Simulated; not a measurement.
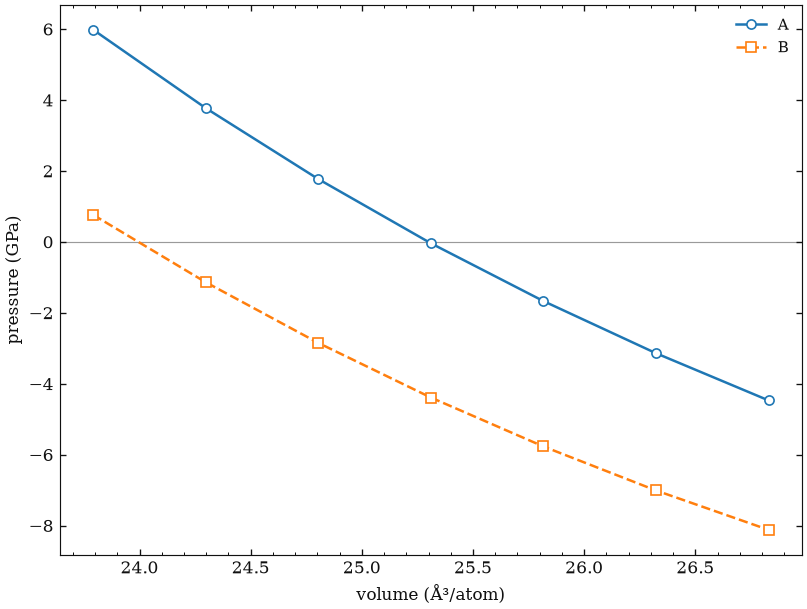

The figure shows the pressure against volume, with one curve for each functional, for ZrSeS (space group P3m1). The labels are replaced by letters. In alphabetical order the cases are: LDA; r2SCAN.

Method: plane-wave DFT, no spin polarisation; energies at scaled volumes of the given cell, shape and fractions fixed, counted from the fit's minimum, third-order Birch-Murnaghan fit. All runs: no spin polarisation.

k mesh 8×8×5; occupations Fermi–Dirac; smearing width 0.05 eV; potentials built-in PAW.

Question: Which letter stands for which functional?

Answer: A: r2SCAN; B: LDA.

Note: the atomic fractions, and in a volume scan the shape, are frozen while scaling, which makes layered, chain and framework solids too stiff.

Timing: 16 timed runs behind this (inputs of 3 atoms) took 3.5 to 57 s of wall time each (median 7 s), on 2 threads of Arm Neoverse V2. The hosts were shared, so the times are rough. The program was a development build.
